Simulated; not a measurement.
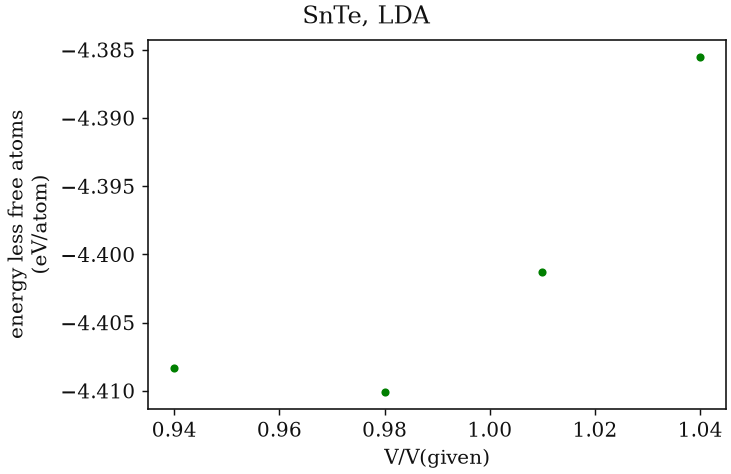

The figure shows the energy less free atoms against V/V(given) for SnTe, space group Fm-3m (No. 225).

Structure:
```
CELL_PARAMETERS angstrom
0.00000 3.15650 3.15650
3.15650 0.00000 3.15650
3.15650 3.15650 0.00000
ATOMIC_POSITIONS crystal
Sn 0.00000 0.00000 0.00000
Te 0.50000 0.50000 0.50000
```

How it was computed, with an electronic-structure code: periodic Kohn-Sham DFT of a crystal at fixed atoms, scaled to the stated factor times the given cell; pressure positive in compression, energy less spherical unpolarised free atoms. Level: LDA.

- method: all-electron LAPW
- relativity: scalar
- k mesh: 11×11×11
- occupations: Fermi–Dirac
- smearing width: 0.08 eV
- basis error target: 0.25 (meV/atom)
- nucleus: Gaussian

V(given) is 31.45 Å³/atom.

From this curve and the settings, what does the calculation give for the pressure at the same points?

The pressure falls from 1.335 GPa at V/V(given) 0.94 to −3.234 GPa at 1.04, and changes sign near 0.96.

| V/V(given) | pressure (GPa) |
| --- | --- |
| 0.94 | 1.335 |
| 0.98 | −0.805 |
| 1.01 | −2.122 |
| 1.04 | −3.234 |

Limits of the calculation: no spin-orbit coupling on heavy atoms; small gap, it may come from the mesh.

Time and hardware: 4 timed runs behind this (inputs of 2 atoms) needed 11 to 12 s of wall time each, on one thread of Intel Xeon 6975P-C (Granite Rapids). Launch command: `dft run input.yaml --threads 1 --pin off --max-ram 3072MiB --backend cpu --events-out ev --progress --plain --runs-dir out`. The hosts were shared, and the program was a development build.
